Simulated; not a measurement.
# In: 7 runs along one coordinate

System: In (1 atom in the cell).
Method: Kohn-Sham DFT of a periodic cell, LDA, built-in PAW, no spin polarisation.

The 7 runs differ only in the geometry, by an even scaling of the cell at fixed fractional positions. The structure derives from a Materials Project entry.

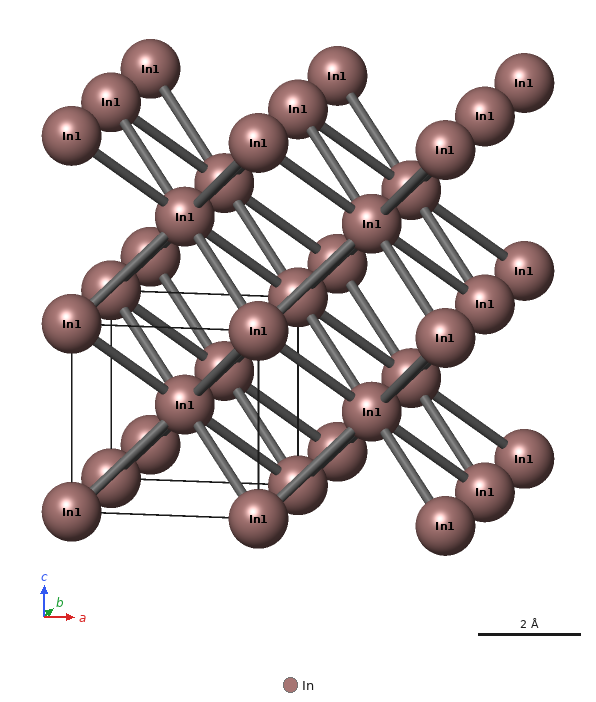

Figure 1. The structure of run 4 (ball-and-stick view of the cell 2 times as large as that of the calculation, set on its symmetry axes, repeated 2 × 2 × 2, seen slightly off an axis; atoms are numbered from 1 in the order of the input).

**Input of run 4**
```yaml
crystal:
  lattice:
    - [-1.88252524, 1.88252524, 1.88252524]
    - [1.88252524, -1.88252524, 1.88252524]
    - [1.88252524, 1.88252524, -1.88252524]
  atoms:
    - { symbol: In, position: [0.0, 0.0, 0.0] }
hamiltonian:
  xc: lda
  pseudopotentials: { kind: paw }
kpoints:
  mp_grid: { grid: [10, 10, 10] }
scf:
  occupations: { method: fermi_dirac, width: 0.05 }
output:
  forces: true
  stress: true
  eigenvalues: true
```

Command:
```bash
dft run input.yaml --threads 2 --pin off --max-ram 5632MiB --backend cpu --events-out ev --progress --plain --runs-dir out
```

Lattice vectors (Å) and fractional positions of run 4:
```
  -1.882525    1.882525    1.882525
   1.882525   -1.882525    1.882525
   1.882525    1.882525   -1.882525
In  0.000000  0.000000  0.000000
```

Run 6 differs from it as follows:
```diff
-    - [-1.88252524, 1.88252524, 1.88252524]
-    - [1.88252524, -1.88252524, 1.88252524]
-    - [1.88252524, 1.88252524, -1.88252524]
+    - [-1.9072981498, 1.9072981498, 1.9072981498]
+    - [1.9072981498, -1.9072981498, 1.9072981498]
+    - [1.9072981498, 1.9072981498, -1.9072981498]
```

**Results, with one run withheld**

```csv
run,volume per atom (Å³),"free energy per atom, from the lowest run given (meV)",pressure (GPa)
1,25.085,0.00,−0.51
2,25.618,3.19,−1.39
3,26.152,9.12,−2.16
4,26.686,17.48,−2.85
5,27.220,28.00,−3.46
6,27.753,?,?
7,28.287,54.60,−4.48
```

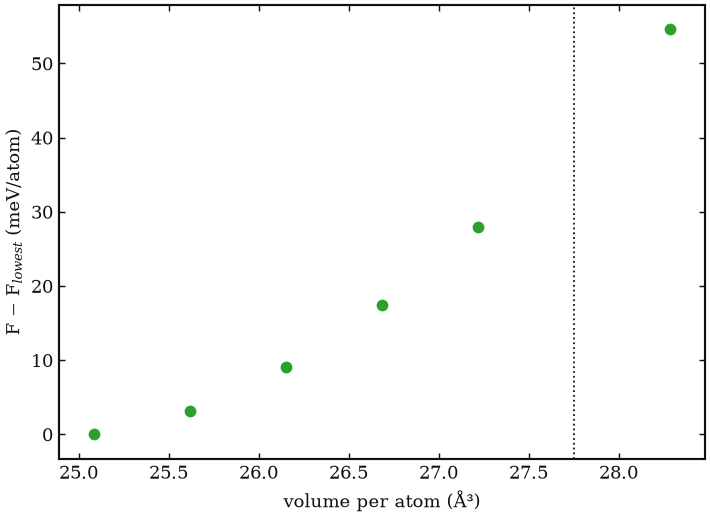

Figure 2. Free energy per atom of the runs given; the dotted line marks run 6.

Fit the runs given and predict run 6.

A cubic polynomial in V^(−2/3) (the Birch–Murnaghan form), fitted to the 6 runs given, misses them by under 0.01 meV per atom. With x = V^(−2/3) − 0.11258 Å⁻², it reads F = 13.875 − 5681.5 x + 5.5741e+05 x² + 9.5945e+05 x³ (meV per atom). At run 6 it gives 40.43 meV per atom, and the run itself gives 40.45. The slope of the fit gives a pressure −dF/dV of −4.00 GPa there, and the run prints −4.00 GPa. The fit has no minimum inside this range.

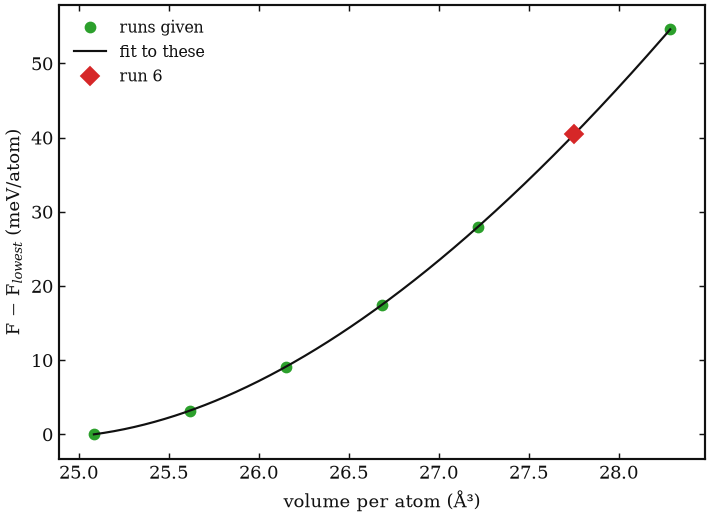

Figure 3. The fit and the withheld run.

**Output, shortened to warnings, some set-up lines, iterations and results (run 6)**
```
Basis set: ecut = 420 eV, 555 PW (Γ)
Symmetry: 48 space group operations
k-points: 47 of 1000
Initial density: superposition of atomic densities (neutral atoms: chi_scale 0, normalization atom), corrected by the library's trained network
[...]
SCF iter   1: F=—  HF=-5457.118265 eV  |F-HF|=—  |Δ(HF+E_count)|=         —  Δρ=7.06e-3  dr2=7.77e-3  ethr=1.77e-3  ⟨swp⟩=5.8  Hψ=3128  notcnv=0
SCF iter   2: F=—  HF=-5457.114763 eV  |F-HF|=—  |Δ(HF+E_count)|=   3.50e-3  Δρ=3.06e-3  dr2=1.45e-3  ethr=5.97e-5  ⟨swp⟩=2.6  Hψ=1151  notcnv=0  defer=13
SCF iter   3: F=—  HF=-5457.114282 eV  |F-HF|=—  |Δ(HF+E_count)|=   4.81e-4  Δρ=3.88e-4  dr2=4.03e-5  ethr=1.12e-5  ⟨swp⟩=2.0  Hψ=734  notcnv=0  defer=15
SCF iter   4: F=—  HF=-5457.114282 eV  |F-HF|=—  |Δ(HF+E_count)|=   1.16e-7  Δρ=2.48e-4  dr2=9.58e-6  ethr=3.10e-7  ⟨swp⟩=2.0  Hψ=795  notcnv=0  defer=15
SCF iter   5: F=—  HF=-5457.114278 eV  |F-HF|=—  |Δ(HF+E_count)|=   4.05e-6  Δρ=6.14e-5  dr2=1.01e-6  ethr=7.37e-8  ⟨swp⟩=2.0  Hψ=779  notcnv=0  defer=15
SCF iter   6: F=—  HF=-5457.114277 eV  |F-HF|=—  |Δ(HF+E_count)|=   3.16e-7  Δρ=3.10e-5  dr2=2.42e-7  ethr=7.74e-9  ⟨swp⟩=2.0  Hψ=751  notcnv=0  defer=15
SCF iter   7: F=-5457.114277 eV  HF=-5457.114277 eV  |F-HF|=5.64e-9  |Δ(HF+E_count)|=   1.19e-7  Δρ=4.56e-6  dr2=5.23e-9  ethr=7.69e-10  ⟨swp⟩=5.7  Hψ=2336  notcnv=0
SCF 1 converged in 7 iterations: F = -5457.114277 eV  dr2 = 5.23e-9
SCF converged after 7 iterations
Free energy (F): -5457.114277 eV
Harris-Foulkes:  -5457.114277 eV  (|F-HF|=5.64e-9)
Internal energy: -5457.109735 eV  (E = F + TS)
E sigma→0 (E₀):  -5457.112006 eV
Entropy (-TS):   -0.004542 eV (-4.542 meV/atom)
Fermi energy:    8.993648 eV
--- Per-component energies (eV) ---
  E_band       = -36.914258
  E_kinetic    = 241.294552
  E_local      = -1113.908777  (includes V_loc(G=0)·N_el)
  E_nonlocal   = 369.103991
  E_hartree    = 433.169114
  E_xc         = -213.840885
  E_vxc        = -101.273603  (∫ρ·V_xc dr)
  E_paw        = -4012.379035  (= ΣΔE_a)
  E_vpaw       = -298.465643  (= ΣTr[D̂ρ^β])
  E_aug_tail   = 0.000025  (compensation charges beyond the density's cutoff)
  E_ewald      = -1160.833255
  E_core_change = 0.284536  (= ΣΔE_core)
  E_smearing   = -0.004542  (= −TS)
  E_closure    = -0.000000  (closes the sum)
  Σ components = -5457.114277   (vs F -5457.114277, Δ=0.00e0)
--- Forces (eV/Å), atoms counted from 1 ---
  atom   1  In    -0.00000000     0.00000000     0.00000000
  max |Σ_I F_I| component: 1.35e-30 eV/Å
--- Stress (GPa, compression-positive) ---
       -4.003495       0.000000      -0.000000
        0.000000      -4.003495      -0.000000
        0.000000       0.000000      -4.003495
  P = ⅓ Tr σ = -4.0035 GPa (-40.035 kbar)
```

Time and hardware: 7 timed runs behind this (LDA single point) needed 0.66 to 1.3 s of wall time each (median 0.7 s), on 2 threads of Arm Neoverse V1. The hosts were shared with other jobs. The program was a development build.
